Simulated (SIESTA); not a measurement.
System: GaSb (space group F-43m).

How it was computed, with SIESTA 5.4.2: DFT in numerical atomic orbitals with pseudopotentials, no spin polarisation; energies at scaled volumes of the given cell, shape and fractions fixed, counted from the fit's minimum, third-order Birch-Murnaghan fit. All runs: no spin polarisation.

- k mesh: 8×8×8
- occupations: Fermi–Dirac
- smearing width: 0.05 eV
- potentials: PseudoDojo 0.4 standard, converted to PSML, two zetas on semicore shells

What does the calculation give for the energy against volume, with one curve for each functional? The cases: PBE + D3(BJ); LDA; PBE.

The fitted equilibrium volumes, smallest first, are LDA 27.712, PBE + D3(BJ) 28.836, PBE 30.139 Å³/atom. The fitted bulk moduli, smallest first, are PBE 39.6, PBE + D3(BJ) 48.5, LDA 53.7 GPa.

PBE + D3(BJ):
```tsv
volume (Å³/atom)	energy (meV/atom)
26.91	23.15
27.48	10.77
28.05	3.37
28.62	0.46
29.20	0.64
29.77	4.09
30.34	10.60
```

LDA:
```tsv
volume (Å³/atom)	energy (meV/atom)
26.91	4.14
27.48	0.31
28.05	0.70
28.62	4.76
29.20	12.13
29.77	22.47
30.34	35.49
```

PBE:
```tsv
volume (Å³/atom)	energy (meV/atom)
26.91	56.79
27.48	36.40
28.05	21.27
28.62	10.91
29.20	3.91
29.77	0.43
30.34	0.24
```

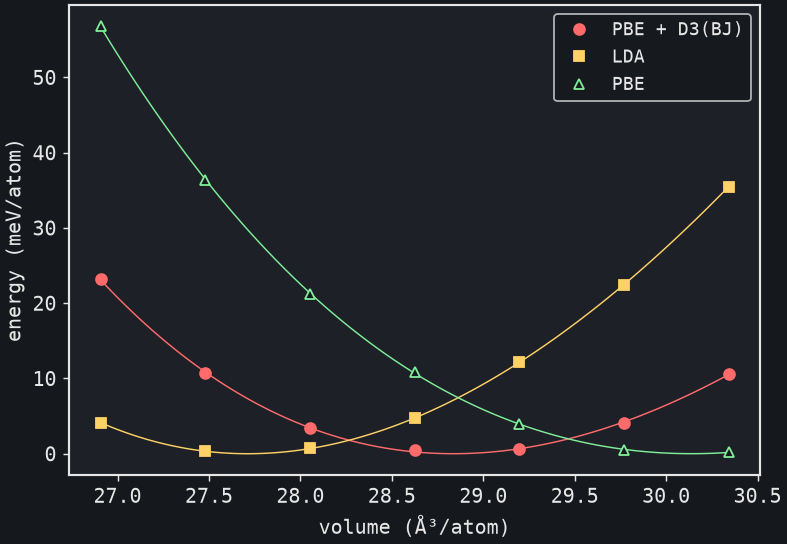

Keep in mind: mulliken charges mean little with such far-reaching orbitals.

Run times: 24 timed runs behind this (inputs of 2 atoms) needed 72 s to 14 min of wall time each (median 88 s), on one thread of various Arm Neoverse and Intel Xeon processors. Of these: PBE single point (7 runs), 72 to 85 s each; PBE+D3(BJ) equation of state, 14 min. Each time covers all that its run computed. The hosts were shared with other jobs, which can slow a run.
